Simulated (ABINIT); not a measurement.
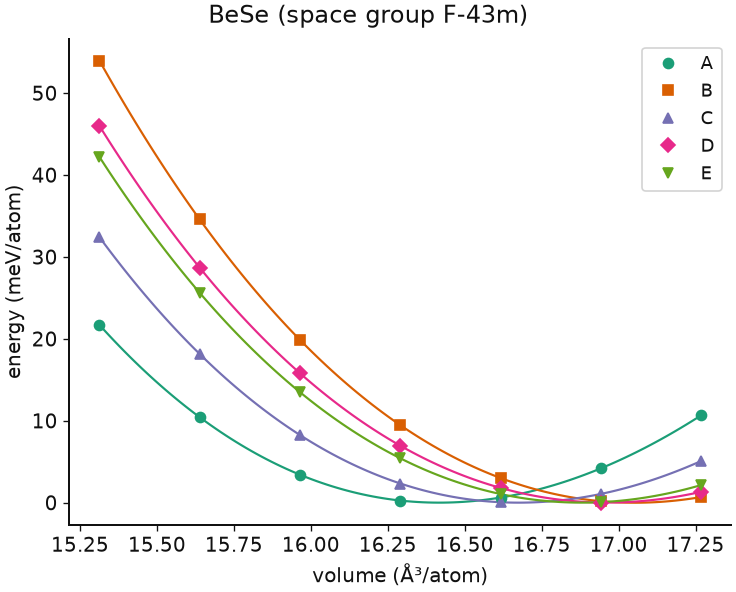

Plotted: energy against volume, with one curve for each functional, for BeSe (space group F-43m). The labels are replaced by letters. In alphabetical order the cases are: LDA; PBE + D2; PBE + D3; PBE + D3(BJ); PBEsol.

Method: plane-wave DFT, no spin polarisation; energies at scaled volumes of the given cell, shape and fractions fixed, counted from the fit's minimum, third-order Birch-Murnaghan fit (ABINIT 10.8.3). All runs: no spin polarisation.

k mesh 9×9×9; occupations Fermi–Dirac; smearing width 0.05 eV; wave cutoff 517 eV.

**Which letter stands for which functional?**

A: LDA; B: PBE + D2; C: PBE + D3(BJ); D: PBE + D3; E: PBEsol.

Caveats: pressures at fixed basis lie under the slope of the energies.

Timing: 5 timed runs behind this (inputs of 2 atoms) took 39 to 64 s of wall time each (median 54 s), on one thread of Arm Neoverse V2 or Intel Xeon 6975P-C (Granite Rapids). The hosts were shared, so the times are rough.
